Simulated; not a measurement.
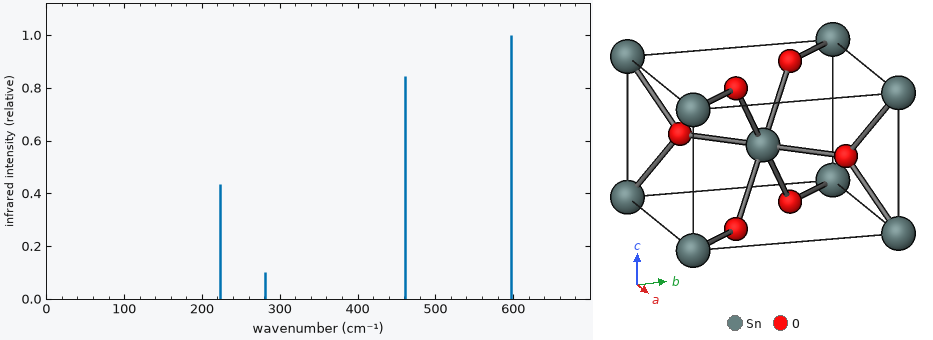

Figure. Infrared spectrum of the zone-centre phonons for SnO₂, space group P4_2/mnm (No. 136). The spectrum is scaled to its strongest line. These are zero-field (TO) frequencies; inactive modes don't show. The conventional cell is drawn beside the plot.

The strongest infrared line is at 596.8 cm⁻¹, followed by 460.4 (85 % of it), 223.9 (44 % of it) and 280.7 (10 % of it).

Method: infrared-active and silent optical phonons at the zone centre of an insulator with atoms at rest in the given cell, intensity summed over the level, zero macroscopic field, imaginary frequencies are negative; PAW. Level: LDA, no spin polarisation.

wave cutoff 420 eV; k mesh 6×6×6; occupations fixed; pressure 0 GPa.

Structure:
```
CELL_PARAMETERS angstrom
-3.19049 3.33912 3.33912
3.19049 -3.33912 3.33912
3.19049 3.33912 -3.33912
ATOMIC_POSITIONS crystal
Sn 0.00000 0.25000 0.75000
Sn 0.00000 0.75000 0.25000
Sn 0.50000 0.50000 0.50000
Sn 0.50000 0.00000 0.00000
O 0.19393 0.19393 0.50000
O 0.69393 0.75000 0.94393
O 0.19393 0.69393 0.00000
O 0.30607 0.75000 0.55607
O 0.69393 0.25000 0.44393
O 0.30607 0.25000 0.05607
O 0.80607 0.30607 0.00000
O 0.80607 0.80607 0.50000
```

Caveats: structure snapped to symmetry.

The LDA phonon run behind this took 12 min (wall time) on 4 threads of Intel Xeon at 2.5 GHz (Skylake/Cascade Lake), with a peak memory of 4.2 GiB. The command was `dft run input.yaml --threads 4 --pin off --max-ram 12288MiB --backend cpu --events-out ev --progress --plain --runs-dir out`. The host was shared, so the time is rough. The program was a development build.
